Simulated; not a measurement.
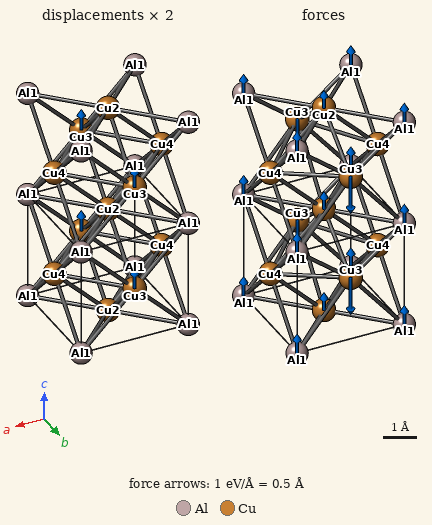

Left: a symmetric starting cell of AlCu3, with blue arrows for the displacements applied to it. Right: the displaced structure with the computed forces. Style: ball-and-stick. Shown: the cell of the calculation, repeated 1 × 1 × 2 with one cell outlined, from a free direction.

The calculation used DFT PBEsol, scalar-relativistic, plane waves, PAW. (plane-wave cutoff 420 eV; k-point mesh 10 × 10 × 10; occupations gaussian; smearing width 0.1 eV; no spin polarisation)

> Describe the distortion and the response.

A single atom, Cu3, is moved by 0.38 Å along +c. No relaxation follows. The starting cell wasn't computed here and needn't be at equilibrium, so the pressure needn't be due to the change alone. Near-neighbour distances before and after: Al–Cu 2.572 → 2.322 to 2.850 Å, Cu–Cu 2.572 → 2.322 to 2.850 Å. The space group (tolerance 0.01 Å) goes from Pm-3m (No. 221) to Pmm2 (No. 25). The pressure is 5.1 GPa (not all of it need come from the change, since the unchanged cell can be under pressure at this level too). The principal stresses (compression positive) are 5.7 GPa along b, 5.1 GPa along a, 4.6 GPa along c. The largest force is 2.7 eV/Å, on Cu3, along −c. The forces mostly point back along the displacements (cosine −0.81).

The PBEsol single point behind this (4 atoms in its input) took 18 s of wall time on one thread (processor not recorded). The command was `dft run input.yaml --threads 1 --pin off --max-ram 1331MiB --backend cpu --events-out ev --progress --plain --runs-dir out`. The program was a development build.
